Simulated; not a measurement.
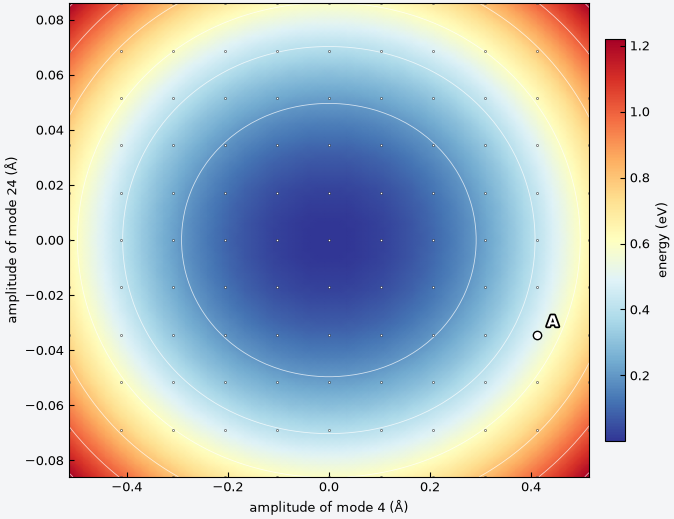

Ge (P6_3/mmc, No. 194; 8 atoms in the cell). The energy is mapped over two normal modes frozen in (zone-centre modes of the 8-atom cell of this scan). The first coordinate is: amplitude of mode 4 (48 cm⁻¹), largest displacement; the second: amplitude of mode 24 (277 cm⁻¹), largest displacement. Nothing is relaxed (the cell and all other modes fixed). Grid: 11 × 11 points; 36 points were computed and 85 follow by symmetry. Points are written as (first, second). Energies: eV per cell, counted from the lowest grid point. Theory: DFT PBE, scalar-relativistic, plane waves, PAW. Settings: cutoff 420 eV, k-mesh 12×12×4 in the order of the run's cell vectors, gaussian smearing 0.15 eV, no spin polarisation.

Drawn: a smooth colour map with a few white contour lines, dots at the grid points, the point A. Between grid points the surface is interpolated.

### Is A at rest? If not, where is it pushed?

A, at (0.412 Å, −0.034 Å), is not a stationary point. The computed force is 2 eV for each Å towards smaller values of the first coordinate and 5.5 eV for each Å towards larger values of the second coordinate.

The run behind this (8 atoms in its input) took 15 min on 4 threads of Intel Xeon Platinum 8488C (Sapphire Rapids). Command: `dft run input.yaml --threads 4 --pin off --max-ram 8192MiB --backend cpu --events-out ev --progress --plain --runs-dir out`. The host was shared with other jobs. The program was a development build.
